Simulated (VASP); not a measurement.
Efg calculation, with input and output: SnC35 (part 2 of 3)

SnC35 (defect cell, 36 atoms in the cell); Kohn-Sham DFT of a periodic cell, PBE, VASP PAW PBE potentials, recommended, no spin polarisation (VASP 6.6.1); cutoff 520 eV, 3×3×3 k-mesh, fermi-dirac of 0.01 eV. The structure derives from an entry of the Crystallography Open Database. It belongs to a series of runs on one base structure; here: Sn on a C site, charge +0, host positions.

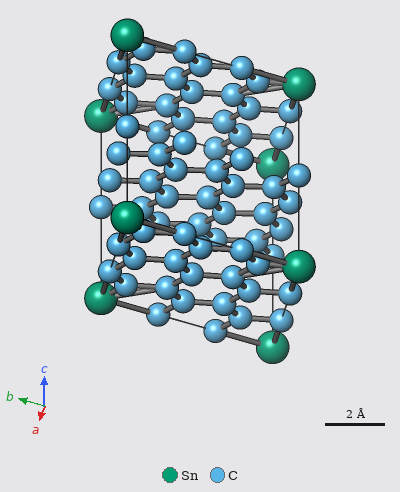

**Figure 1.** The input geometry (ball-and-stick view of the cell of the calculation, seen at an oblique angle).

## Parts of OUTCAR, continued
```
 number of electron     153.9999999 magnetization

 Free energy of the ion-electron system (eV)
  ---------------------------------------------------
  ext. energy  EPLUGINS =         0.00000000
  ---------------------------------------------------
  free energy    TOTEN  =      -290.94949029 eV

  energy without entropy =     -290.94474776  energy(sigma->0) =     -290.94711903

 E-fermi :   5.1446     XC(G=0): -10.4088     alpha+bet :-11.9836

 val. band max:        5.1439552028   @ k =   0.0000   0.0000   0.3333
 cond. band min:       5.1585472081   @ k =   0.0000   0.0000   0.3333
 fundamental gap:      0.0145920053
 Fermi energy:         5.1445622994

 k-point     1 :       0.0000    0.0000    0.0000
  band No.  band energies     occupation
      1     -19.8993      2.00000
      2     -19.8993      2.00000
      3     -18.9764      2.00000
      4     -17.7660      2.00000
      5     -17.7660      2.00000
      6     -14.3451      2.00000
      7     -13.8823      2.00000
      8     -11.8443      2.00000
      9     -11.8443      2.00000
     10     -11.7896      2.00000
     11     -11.7321      2.00000
     12     -11.7311      2.00000
     13     -11.7311      2.00000
     14     -11.6040      2.00000
     15     -11.6040      2.00000
     16     -11.4667      2.00000
     17     -11.3164      2.00000
     18     -11.3164      2.00000
     19     -10.6838      2.00000
     20      -7.4753      2.00000
     21      -7.4003      2.00000
     22      -7.3865      2.00000
     23      -7.3865      2.00000
     24      -7.3021      2.00000
     25      -6.9115      2.00000
     26      -6.9115      2.00000
     27      -6.4531      2.00000
     28      -5.3147      2.00000
     29      -5.3147      2.00000
     30      -5.1312      2.00000
     31      -5.1312      2.00000
     32      -4.4507      2.00000
     33      -4.4428      2.00000
     34      -4.4428      2.00000
     35      -4.4205      2.00000
     36      -4.4205      2.00000
     37      -4.4138      2.00000
     38      -4.2745      2.00000
     39      -4.2470      2.00000
     40      -4.2470      2.00000
     41      -3.5578      2.00000
     42      -3.5578      2.00000
     43      -3.3633      2.00000
     44      -2.7312      2.00000
     45      -1.4195      2.00000
     46      -1.0222      2.00000
     47      -0.5851      2.00000
     48      -0.5851      2.00000
     49      -0.5773      2.00000
     50      -0.5522      2.00000
     51      -0.5453      2.00000
     52      -0.5453      2.00000
     53      -0.3771      2.00000
     54      -0.3771      2.00000
     55      -0.3576      2.00000
     56      -0.3406      2.00000
     57      -0.1736      2.00000
     58      -0.1736      2.00000
     59      -0.1213      2.00000
     60      -0.1213      2.00000
     61      -0.0775      2.00000
     62       0.8917      2.00000
     63       0.8917      2.00000
     64       1.4500      2.00000
     65       1.4500      2.00000
     66       1.4818      2.00000
     67       1.4818      2.00000
     68       1.5137      2.00000
     69       1.5399      2.00000
     70       2.1676      2.00000
     71       2.1676      2.00000
     72       4.3916      2.00000
     73       4.3916      2.00000
     74       4.5999      2.00000
     75       4.7652      2.00000
     76       5.1113      1.93047
     77       5.1113      1.93047
     78       5.1402      1.21662
     79       5.1402      1.21662
     80       5.8770      0.00000
     81       6.3790      0.00000
     82       9.2122      0.00000
     83       9.6116      0.00000
     84       9.6116      0.00000
     85       9.6497      0.00000
     86       9.6816      0.00000
     87       9.6816      0.00000
     88      10.0145      0.00000
     89      10.3982      0.00000

 k-point     2 :       0.3333   -0.0000    0.0000
  band No.  band energies     occupation
      1     -19.8992      2.00000
      2     -19.8990      2.00000
      3     -18.9749      2.00000
      4     -17.7660      2.00000
      5     -17.7660      2.00000
      6     -14.0572      2.00000
      7     -13.6413      2.00000
      8     -13.1837      2.00000
      9     -12.7902      2.00000
     10     -12.3540      2.00000
     11     -12.3119      2.00000
     12     -12.0864      2.00000
     13     -11.7823      2.00000
     14     -10.6446      2.00000
     15     -10.6369      2.00000
     16     -10.3324      2.00000
     17     -10.1675      2.00000
     18      -9.8359      2.00000
     19      -9.4201      2.00000
     20      -9.0607      2.00000
     21      -9.0507      2.00000
     22      -8.7205      2.00000
     23      -8.3850      2.00000
     24      -7.1682      2.00000
     25      -6.7932      2.00000
     26      -6.5908      2.00000
     27      -6.5772      2.00000
     28      -6.3531      2.00000
     29      -5.9677      2.00000
     30      -5.7154      2.00000
     31      -5.7031      2.00000
     32      -5.3832      2.00000
     33      -4.8257      2.00000
     34      -3.9285      2.00000
     35      -3.9245      2.00000
     36      -3.7208      2.00000
     37      -3.5162      2.00000
     38      -3.0053      2.00000
     39      -2.9534      2.00000
     40      -2.9516      2.00000
     41      -2.3761      2.00000
     42      -2.2707      2.00000
     43      -1.8940      2.00000
     44      -1.8328      2.00000
     45      -1.7974      2.00000
     46      -1.7690      2.00000
     47      -1.4955      2.00000
     48      -1.3473      2.00000
     49      -1.1247      2.00000
     50      -1.0784      2.00000
     51      -0.9307      2.00000
     52      -0.9194      2.00000
     53      -0.8811      2.00000
     54      -0.8621      2.00000
     55      -0.7925      2.00000
     56      -0.7690      2.00000
     57      -0.3768      2.00000
     58      -0.0564      2.00000
     59       0.2996      2.00000
     60       0.4500      2.00000
     61       0.8916      2.00000
     62       0.9038      2.00000
     63       1.0526      2.00000
     64       1.0701      2.00000
     65       1.1017      2.00000
     66       1.1314      2.00000
     67       1.5986      2.00000
     68       1.8781      2.00000
     69       2.5168      2.00000
     70       2.5931      2.00000
     71       2.8508      2.00000
     72       2.9041      2.00000
     73       3.0589      2.00000
     74       3.3088      2.00000
     75       3.9202      2.00000
     76       3.9527      2.00000
     77       4.0948      2.00000
     78       6.6441      0.00000
     79       6.6924      0.00000
     80       7.0684      0.00000
     81       7.2025      0.00000
     82       7.3931      0.00000
     83       8.0016      0.00000
     84       8.1119      0.00000
     85       8.3825      0.00000
     86       8.9279      0.00000
     87       9.3626      0.00000
     88       9.5497      0.00000
     89      10.5826      0.00000

 k-point     3 :       0.3333    0.3333    0.0000
  band No.  band energies     occupation
      1     -19.8990      2.00000
      2     -19.8989      2.00000
      3     -18.9742      2.00000
      4     -17.7660      2.00000
      5     -17.7660      2.00000
      6     -13.5053      2.00000
      7     -13.4966      2.00000
      8     -13.4626      2.00000
      9     -13.2235      2.00000
     10     -13.1362      2.00000
     11     -12.7934      2.00000
     12     -10.9971      2.00000
     13     -10.9148      2.00000
     14     -10.8998      2.00000
     15     -10.7744      2.00000
     16     -10.4866      2.00000
     17     -10.2976      2.00000
     18      -8.8994      2.00000
     19      -8.8989      2.00000
     20      -8.8697      2.00000
     21      -8.5251      2.00000
     22      -8.3700      2.00000
     23      -8.2809      2.00000
     24      -7.8640      2.00000
     25      -7.8360      2.00000
     26      -7.8013      2.00000
     27      -7.7801      2.00000
     28      -7.5562      2.00000
     29      -7.0427      2.00000
     30      -4.4808      2.00000
     31      -4.4786      2.00000
     32      -4.4521      2.00000
     33      -4.1266      2.00000
     34      -3.8969      2.00000
     35      -3.7844      2.00000
     36      -2.9490      2.00000
     37      -2.9171      2.00000
     38      -2.9080      2.00000
     39      -2.8526      2.00000
     40      -2.4935      2.00000
     41      -2.4915      2.00000
     42      -2.4915      2.00000
     43      -2.1441      2.00000
     44      -2.1245      2.00000
     45      -2.1042      2.00000
     46      -2.0954      2.00000
     47      -2.0897      2.00000
     48      -1.9519      2.00000
     49      -1.5111      2.00000
     50      -1.5109      2.00000
     51      -0.5352      2.00000
     52      -0.5164      2.00000
     53      -0.5141      2.00000
     54      -0.4676      2.00000
     55      -0.3355      2.00000
     56      -0.3181      2.00000
     57       0.0329      2.00000
     58       0.1784      2.00000
     59       0.2129      2.00000
     60       0.4492      2.00000
     61       0.4547      2.00000
     62       0.4787      2.00000
     63       0.5821      2.00000
     64       0.8216      2.00000
     65       0.8366      2.00000
     66       0.8410      2.00000
     67       2.3278      2.00000
     68       2.3541      2.00000
     69       2.4381      2.00000
     70       2.6783      2.00000
     71       2.7250      2.00000
     72       2.8409      2.00000
     73       3.0859      2.00000
     74       3.2242      2.00000
     75       3.3163      2.00000
     76       3.3847      2.00000
     77       3.6027      2.00000
     78       6.6339      0.00000
     79       6.6685      0.00000
     80       6.8507      0.00000
     81       7.1460      0.00000
     82       7.1798      0.00000
     83       7.5362      0.00000
     84       8.7811      0.00000
     85       8.8448      0.00000
     86       8.9651      0.00000
     87       9.2819      0.00000
     88       9.3431      0.00000
     89      10.0238      0.00000

 k-point     4 :       0.0000    0.0000    0.3333
  band No.  band energies     occupation
      1     -19.8993      2.00000
      2     -19.8993      2.00000
      3     -18.9764      2.00000
      4     -17.7661      2.00000
      5     -17.7660      2.00000
      6     -14.3087      2.00000
      7     -13.9256      2.00000
      8     -11.7870      2.00000
      9     -11.7870      2.00000
     10     -11.7742      2.00000
     11     -11.7076      2.00000
     12     -11.7076      2.00000
     13     -11.6886      2.00000
     14     -11.6647      2.00000
     15     -11.6647      2.00000
     16     -11.5148      2.00000
     17     -11.3455      2.00000
     18     -11.3455      2.00000
     19     -10.7087      2.00000
     20      -7.4334      2.00000
     21      -7.3937      2.00000
     22      -7.3852      2.00000
     23      -7.3852      2.00000
     24      -7.3465      2.00000
     25      -6.9096      2.00000
     26      -6.9096      2.00000
     27      -6.4657      2.00000
     28      -5.3184      2.00000
     29      -5.3184      2.00000
     30      -5.1344      2.00000
     31      -5.1344      2.00000
     32      -4.4367      2.00000
     33      -4.4299      2.00000
     34      -4.4299      2.00000
     35      -4.4146      2.00000
     36      -4.4146      2.00000
     37      -4.4074      2.00000
     38      -4.2947      2.00000
     39      -4.2642      2.00000
     40      -4.2642      2.00000
     41      -3.5622      2.00000
     42      -3.5622      2.00000
     43      -2.9647      2.00000
     44      -2.7286      2.00000
     45      -1.9686      2.00000
     46      -1.0213      2.00000
     47      -0.5846      2.00000
     48      -0.5846      2.00000
     49      -0.5779      2.00000
     50      -0.5505      2.00000
     51      -0.5431      2.00000
     52      -0.5431      2.00000
     53      -0.3796      2.00000
     54      -0.3796      2.00000
     55      -0.3598      2.00000
     56       0.0841      2.00000
     57       0.1826      2.00000
     58       0.1826      2.00000
     59       0.2335      2.00000
     60       0.2335      2.00000
     61       0.2761      2.00000
     62       0.8887      2.00000
     63       0.8887      2.00000
     64       0.9950      2.00000
     65       0.9950      2.00000
     66       1.0260      2.00000
     67       1.0291      2.00000
     68       1.0291      2.00000
     69       1.0718      2.00000
     70       2.1676      2.00000
     71       2.1676      2.00000
     72       4.3880      2.00000
     73       4.3880      2.00000
     74       4.8872      2.00000
     75       5.0041      2.00000
     76       5.1440      1.03035
     77       5.1440      1.03035
     78       5.1585      0.39611
     79       5.1585      0.39611
     80       5.5246      0.00000
     81       6.0555      0.00000
     82       9.7665      0.00000
     83       9.7665      0.00000
     84       9.8021      0.00000
     85       9.8479      0.00000
     86       9.8479      0.00000
     87       9.9845      0.00000
     88      10.1771      0.00000
     89      10.1771      0.00000

 k-point     5 :       0.3333   -0.0000    0.3333
  band No.  band energies     occupation
      1     -19.8992      2.00000
      2     -19.8989      2.00000
      3     -18.9749      2.00000
      4     -17.7661      2.00000
      5     -17.7661      2.00000
      6     -14.0192      2.00000
      7     -13.6843      2.00000
      8     -13.1496      2.00000
      9     -12.8307      2.00000
     10     -12.3034      2.00000
     11     -12.2886      2.00000
     12     -12.1418      2.00000
     13     -11.8129      2.00000
     14     -10.6169      2.00000
     15     -10.6156      2.00000
     16     -10.3651      2.00000
     17     -10.1908      2.00000
     18      -9.8201      2.00000
     19      -9.4393      2.00000
     20      -9.0429      2.00000
     21      -9.0424      2.00000
     22      -8.7413      2.00000
     23      -8.3992      2.00000
     24      -7.1567      2.00000
     25      -6.8074      2.00000
     26      -6.5774      2.00000
     27      -6.5735      2.00000
     28      -6.3680      2.00000
     29      -5.9732      2.00000
     30      -5.7049      2.00000
     31      -5.7015      2.00000
     32      -5.3953      2.00000
     33      -4.8360      2.00000
     34      -3.9217      2.00000
     35      -3.9214      2.00000
     36      -3.7297      2.00000
     37      -3.5217      2.00000
     38      -2.9511      2.00000
     39      -2.9500      2.00000
     40      -2.5874      2.00000
     41      -2.3789      2.00000
     42      -2.2759      2.00000
     43      -1.8180      2.00000
     44      -1.7958      2.00000
     45      -1.7842      2.00000
     46      -1.6478      2.00000
     47      -1.5162      2.00000
     48      -1.4548      2.00000
     49      -1.3482      2.00000
     50      -1.1240      2.00000
     51      -0.9224      2.00000
     52      -0.9175      2.00000
     53      -0.8900      2.00000
     54      -0.7892      2.00000
     55      -0.5737      2.00000
     56      -0.4569      2.00000
     57      -0.4255      2.00000
     58      -0.3753      2.00000
     59       0.2954      2.00000
     60       0.4073      2.00000
     61       0.4210      2.00000
     62       0.4502      2.00000
     63       1.0525      2.00000
     64       1.0695      2.00000
     65       1.4235      2.00000
     66       1.4584      2.00000
     67       1.5985      2.00000
     68       2.1273      2.00000
     69       2.1324      2.00000
     70       2.2495      2.00000
     71       2.7218      2.00000
     72       3.1115      2.00000
     73       3.1817      2.00000
     74       3.3279      2.00000
     75       3.6495      2.00000
     76       3.8549      2.00000
     77       3.9544      2.00000
     78       6.7483      0.00000
     79       6.7743      0.00000
     80       7.0399      0.00000
     81       7.0716      0.00000
     82       7.3061      0.00000
     83       7.7747      0.00000
     84       8.2758      0.00000
     85       8.4038      0.00000
     86       8.6903      0.00000
     87       9.1024      0.00000
     88      10.6724      0.00000
     89      11.0848      0.00000

 k-point     6 :       0.0000    0.3333    0.3333
  band No.  band energies     occupation
      1     -19.8992      2.00000
      2     -19.8989      2.00000
      3     -18.9749      2.00000
      4     -17.7661      2.00000
      5     -17.7661      2.00000
      6     -14.0192      2.00000
      7     -13.6843      2.00000
      8     -13.1495      2.00000
      9     -12.8308      2.00000
     10     -12.3034      2.00000
     11     -12.2886      2.00000
     12     -12.1417      2.00000
     13     -11.8129      2.00000
     14     -10.6169      2.00000
     15     -10.6156      2.00000
     16     -10.3651      2.00000
     17     -10.1909      2.00000
     18      -9.8201      2.00000
     19      -9.4393      2.00000
     20      -9.0429      2.00000
     21      -9.0424      2.00000
     22      -8.7413      2.00000
     23      -8.3992      2.00000
     24      -7.1567      2.00000
     25      -6.8074      2.00000
     26      -6.5773      2.00000
     27      -6.5735      2.00000
     28      -6.3680      2.00000
     29      -5.9732      2.00000
     30      -5.7050      2.00000
     31      -5.7014      2.00000
     32      -5.3953      2.00000
     33      -4.8359      2.00000
     34      -3.9216      2.00000
     35      -3.9214      2.00000
     36      -3.7297      2.00000
     37      -3.5216      2.00000
     38      -2.9511      2.00000
     39      -2.9501      2.00000
     40      -2.5888      2.00000
     41      -2.3789      2.00000
     42      -2.2736      2.00000
     43      -1.8180      2.00000
     44      -1.7958      2.00000
     45      -1.7841      2.00000
     46      -1.6488      2.00000
     47      -1.5138      2.00000
     48      -1.4594      2.00000
     49      -1.3437      2.00000
     50      -1.1240      2.00000
     51      -0.9224      2.00000
     52      -0.9174      2.00000
     53      -0.8900      2.00000
     54      -0.7954      2.00000
     55      -0.5715      2.00000
     56      -0.4554      2.00000
     57      -0.4263      2.00000
     58      -0.3750      2.00000
     59       0.2968      2.00000
     60       0.4061      2.00000
     61       0.4215      2.00000
     62       0.4502      2.00000
     63       1.0525      2.00000
     64       1.0695      2.00000
     65       1.4253      2.00000
     66       1.4588      2.00000
     67       1.5985      2.00000
     68       2.1262      2.00000
     69       2.1301      2.00000
     70       2.2484      2.00000
     71       2.7239      2.00000
     72       3.1096      2.00000
     73       3.1836      2.00000
     74       3.3260      2.00000
     75       3.6535      2.00000
     76       3.8544      2.00000
     77       3.9527      2.00000
     78       6.7488      0.00000
     79       6.7800      0.00000
     80       7.0394      0.00000
     81       7.0679      0.00000
     82       7.3120      0.00000
     83       7.7696      0.00000
     84       8.2722      0.00000
     85       8.3836      0.00000
     86       8.6949      0.00000
     87       9.1198      0.00000
     88      10.6792      0.00000
     89      11.0912      0.00000
```

Time and hardware: the VASP run behind this (36 atoms in its input) needed 6.3 min (wall time) on one MPI rank of Intel Xeon 6975P-C (Granite Rapids). Launch command: `mpirun -np 1 vasp_std > vasp.out`. The machine was shared with other jobs, which can slow a run.
